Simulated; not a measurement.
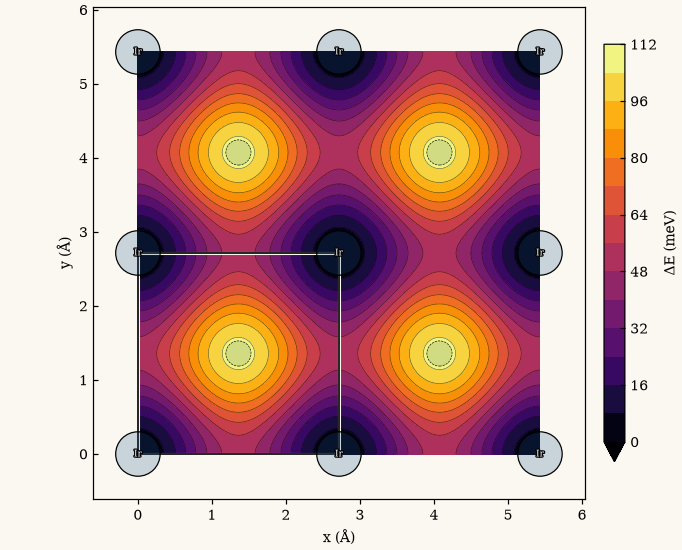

S on an Ir(100) slab cut from the Fm-3m phase, its upper half relaxed before the scan (12 atoms of substrate and one adsorbate in a 2 × 2 cell). S is moved over the surface cell at a fixed height above a rigid substrate; the origin of the map has the adsorbate above Ir9; the height is held at 3.30 Å. Places are given modulo a cell vector. The map is drawn in real space over the plane of the surface. The scan uses a 6 × 6 grid; 10 points were computed and 26 follow by symmetry. Places are given in fractions of the 1 × 1 surface cell. Energies: meV, counted from the lowest grid point. The runs have no spin polarisation, so an open-shell adsorbate far from the surface lies too high. At a fixed height the lowest place need not be the adsorption site. Computed with DFT PBE+D3(BJ), scalar-relativistic, plane waves, PAW. Settings: cutoff 420 eV, k-mesh 5×5×1, gaussian smearing 0.1 eV, no spin polarisation.

Drawn: filled contours, labelled circles for the atoms of the top layer and small ones for the second layer, the outline of one cell of the 2 × 2 shown. Between grid points the surface is interpolated.

The lowest grid point is at the top site over a surface Ir atom, (0/6, 0/6) of the cell vectors. It is the only kind of minimum in the scanned range. The highest grid point, a fourfold hollow over a second-layer Ir atom, (3/6, 3/6) of the cell vectors, lies 108 meV above the lowest. On the interpolated surface the easiest way out of the lowest well to its copy in the next cell or period passes a barrier of about 51 meV. At the lowest point the adsorbate has 1 Ir at 3.30 Å as nearest neighbours, at the highest 4 Ir at 3.82 Å.

S is replaced by O; all else is set up alike.

### How does the landscape change?

The lowest place stays at the top site over a surface Ir atom, (0/6, 0/6) of the cell vectors. The span from the lowest to the highest grid point grows from 108 to 114 meV. The easiest pass out of the lowest well goes from about 51 to about 60 meV on the interpolated surfaces. In the new map: at the lowest point the adsorbate has 1 Ir at 3.30 Å as nearest neighbours, at the highest 4 Ir at 3.82 Å.

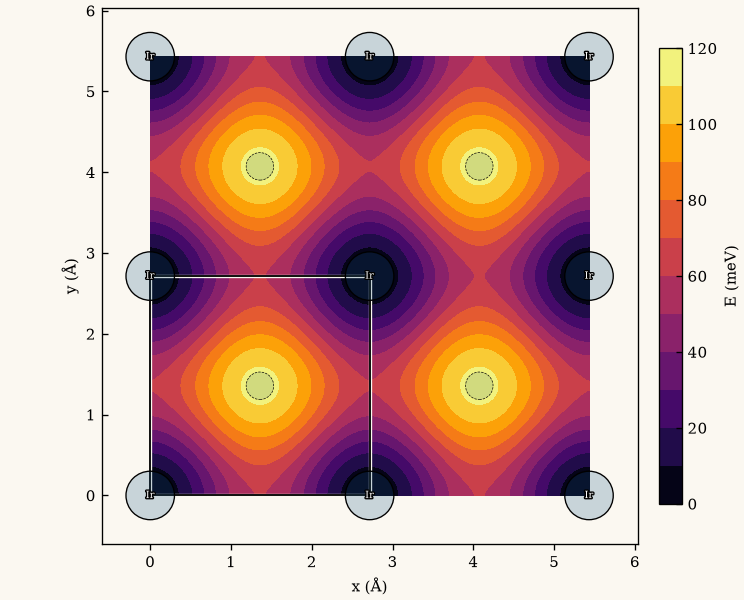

The map after the change, on a colour scale of its own. In the figure: filled contours, labelled circles for the atoms of the top layer and small ones for the second layer, the outline of one cell of the 2 × 2 shown. Between grid points the surface is interpolated.

PAW datasets: the set soft_1.

Time and hardware: of two timed runs behind this (inputs of 13 atoms), the shorter needed 15 min of wall time and the longer 26 min, on 2 threads of Arm Neoverse N1. Launch command: `dft run input.yaml --threads 2 --pin off --max-ram 6144MiB --backend cpu --events-out ev --progress --plain --runs-dir out`. The hosts were shared, so the times are rough. The program was a development build.
